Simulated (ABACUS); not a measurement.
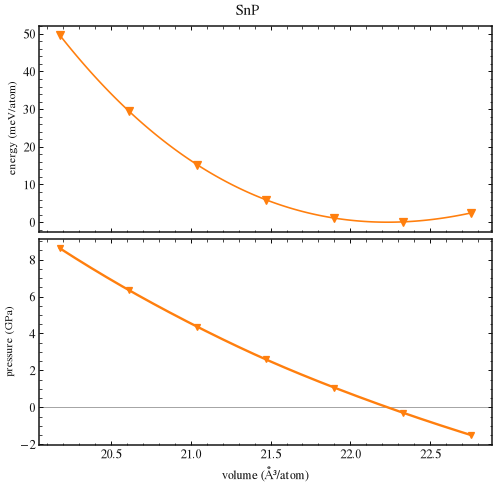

The picture above shows the energy and pressure against volume for SnP, space group Fm-3m (No. 225).

Cell as given: a = 3.931 Å, b = 3.931 Å, c = 3.931 Å, α = 60.00°, β = 60.00°, γ = 60.00°; 2 atoms.

Method: DFT in plane waves or numerical atomic orbitals with pseudopotentials, no spin polarisation; energies at scaled volumes of the given cell, shape and fractions fixed, counted from the fit's minimum, third-order Birch-Murnaghan fit (ABACUS 3.10.1). Level: PBE.

- k mesh: 8×8×8
- occupations: Fermi–Dirac
- smearing width: 0.05 eV
- potentials: PseudoDojo NC SR 0.4.1 PBE standard
- wave cutoff: 1361 eV
- density cutoff: 5442 eV
- program settings: basis DZP

The numbers behind the figure:

| volume (Å³/atom) | energy (meV/atom) | pressure (GPa) |
| --- | --- | --- |
| 20.18 | 49.55 | 8.61 |
| 20.61 | 29.56 | 6.36 |
| 21.04 | 15.27 | 4.37 |
| 21.47 | 5.95 | 2.60 |
| 21.90 | 1.13 | 1.07 |
| 22.33 | 0.06 | −0.29 |
| 22.76 | 2.48 | −1.51 |

Caveats: home made orbitals.

Cost: 8 timed runs behind this (PBE equation of state; inputs of 2 atoms) needed 3.4 to 26 s of wall time each (median 3.7 s), on 4 MPI ranks of AMD EPYC 7B13 (Zen 3). Launch command: `OMP_NUM_THREADS=1 mpirun -np 4 abacus > log`. The hosts were shared with other jobs, which can slow a run.
